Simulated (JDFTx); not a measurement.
**A series of single points on PtS$_{2}$**

System: PtS$_{2}$ (3 atoms in the cell).
Method: Kohn-Sham DFT of a periodic cell, PBEsol, PseudoDojo-SR-PBEsol-0.4.1-standard, no spin polarisation (JDFTx 1.7.0 (patched build)).

The 7 runs differ only in the geometry, by an even scaling of the cell at fixed fractional positions. The structure derives from an entry of the Crystallography Open Database.

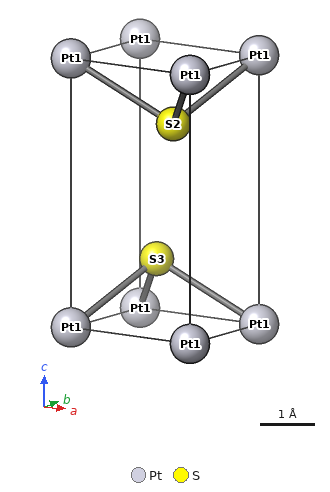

Figure 1. The structure of run 4 (ball-and-stick view of the cell of the calculation, seen slightly off an axis; atoms are numbered from 1 in the order of the input). An atom can appear more than once, as a periodic image.

## Input of run 4
```
lattice \
    6.6956776048    -3.3478388024     0.0000000000 \
    0.0000000000     5.7986269013     0.0000000000 \
    0.0000000000     0.0000000000     9.5219519968
coords-type Lattice
ion Pt     0.0000000000     0.0000000000     0.0000000000 1
ion S      0.6666666667     0.3333333333     0.7730000000 1
ion S      0.3333333333     0.6666666667     0.2270000000 1

ion-species pseudo/Pt.upf
ion-species pseudo/S.upf
elec-cutoff 42 336
elec-ex-corr gga-PBEsol
kpoint-folding 9 9 5
elec-smearing Fermi 0.0018374661
elec-n-bands 22
electronic-SCF nIterations 100 energyDiffThreshold 1e-09
electronic-minimize nIterations 30 energyDiffThreshold 1e-7
forces-output-coords Cartesian

dump-name run.$VAR
dump End Ecomponents EigStats BandEigs Kpoints Forces Stress ElecDensity Dtot KEdensity
```

Command:
```bash
jdftx -c 1 -i PtS2.in -o PtS2.out
```

Lattice vectors (Å) and fractional positions of run 4:
```
   3.543200    0.000000    0.000000
  -1.771600    3.068501    0.000000
   0.000000    0.000000    5.038800
Pt  0.000000  0.000000  0.000000
S   0.666667  0.333333  0.773000
S   0.333333  0.666667  0.227000
```

Run 6 differs from it as follows:
```diff
-    6.6956776048    -3.3478388024     0.0000000000 \
-    0.0000000000     5.7986269013     0.0000000000 \
-    0.0000000000     0.0000000000     9.5219519968
+    6.7837887302    -3.3918943651     0.0000000000 \
+    0.0000000000     5.8749333744     0.0000000000 \
+    0.0000000000     0.0000000000     9.6472552083
```

## Results, with one run withheld

```csv
run,volume per atom (Å³),"free energy per atom, from the lowest run given (meV)",pressure (GPa),gap on the mesh (eV)
1,17.165,92.86,18.18,1.00
2,17.531,56.53,13.75,0.99
3,17.896,29.79,9.77,0.97
4,18.261,11.62,6.22,0.95
5,18.626,1.12,3.03,0.93
6,18.992,?,?,?
7,19.357,0.00,−2.36,0.89
```

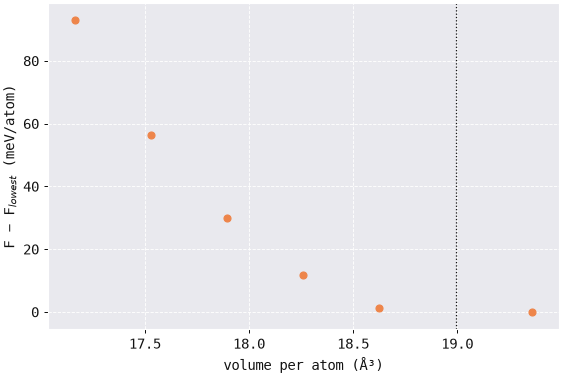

Figure 2. Free energy per atom of the runs given; the dotted line marks run 6.

What should run 6 give?

A cubic polynomial in V^(−2/3) (the Birch–Murnaghan form), fitted to the 6 runs given, misses them by at most 0.02 meV per atom. With x = V^(−2/3) − 0.14498 Å⁻², it reads F = 17.932 + 8901.4 x + 9.7649e+05 x² + 2.0581e+06 x³ (meV per atom). At run 6 it gives −2.54 meV per atom, and the run itself gives −2.51. The slope of the fit gives a pressure −dF/dV of 0.19 GPa there, and the run prints 0.18 GPa. The fit has its minimum at 19.018 Å³ per atom, where V d²F/dV² gives 140 GPa. Cell shape and fractional positions are held, so this is the stiffness under even scaling; the relaxed bulk modulus wasn't computed and can be far lower in a crystal of layers, chains or molecules like this one. The gap on the mesh goes, without turning, from 1.00 eV in run 1 to 0.89 eV in run 7; run 6 has 0.91 eV. These are gaps of this functional on this mesh, which can miss the band edges; they aren't the measured gap.

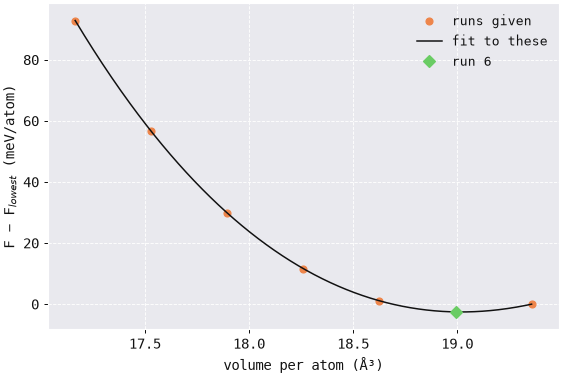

Figure 3. The fit and the withheld run.

## Some lines of the output (run 6)
```
[...]
unit cell volume = 384.485
     Etot =     -141.8028172119226724
        F =     -141.8028176514670520
	HOMO-LUMO gap: +0.033342
	Optical gap  : +0.034955 at state 9 ( [ +0.000000 +0.222222 +0.200000 ] spin 0 )
```

Notes: Spin–orbit coupling is left out, which matters for Pt.

Run times: 7 timed runs behind this (PBEsol equation of state; inputs of 3 atoms) took 2.2 to 2.7 min of wall time each (median 2.5 min), on one thread of Intel Xeon 6975P-C (Granite Rapids). The hosts were shared with other jobs, which can slow a run.
